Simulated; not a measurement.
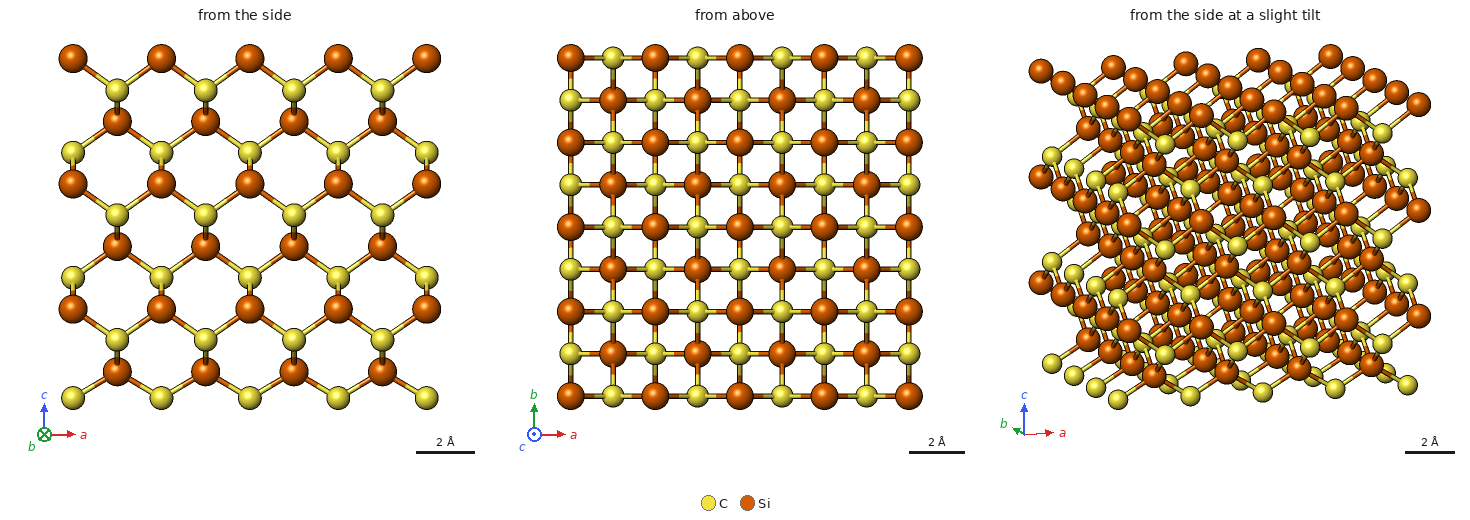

A ball-and-stick picture of a periodic slab, seen from the side, from above and from the side at a slight tilt. The surface normal points up in side views; the vacuum is left out. 4×4 cells are drawn in the plane, with atoms at the edges repeated.

The cell holds 6 Si, 6 C. The slab was cut from bulk SiC (F-43m).

Q: Which atoms form the outer planes?

A: The top face ends in Si, the bottom face in C. The faces differ, so the slab can carry a dipole.

Q: How far does the slab extend along the normal?

A: About 12 Å from the lowest to the highest atom.

Q: Go down through the slab and list the planes.

A: Twelve planes: Si / C / Si / C / Si / C / Si / C / Si / C / Si / C.

Q: On which plane does the slab lie?

A: (1 0 0).

Method used: unnamed code, DFT PBE, scalar-relativistic, plane waves, PAW. It ran with a kinetic-energy cutoff of 420 eV, Brillouin-zone sampling on a 9×9×1 mesh, Gaussian smearing of 0.05 eV, no spin polarisation.

Q: How large is the work function at the top and at the bottom?

A: 5.79 eV at the top and 7.03 eV at the bottom.

The initial geometry was a structure based on an entry of the Crystallography Open Database, from which, or from its relaxed cell, a slab was cut. The atoms were relaxed in a fixed cell with DFT PBE, scalar-relativistic, plane waves, PAW.

Run time: the PBE relaxation behind this (12 atoms in its input) needed 4.9 min on one thread of Intel Xeon at 2.5 GHz (Skylake/Cascade Lake), with a peak memory of 0.55 GiB. Launch command: `dft run input.yaml --threads 1 --pin off --max-ram 2560MiB --backend cpu --events-out ev --progress --plain --runs-dir out`. The host was shared, so the time is rough. The program was a development build.
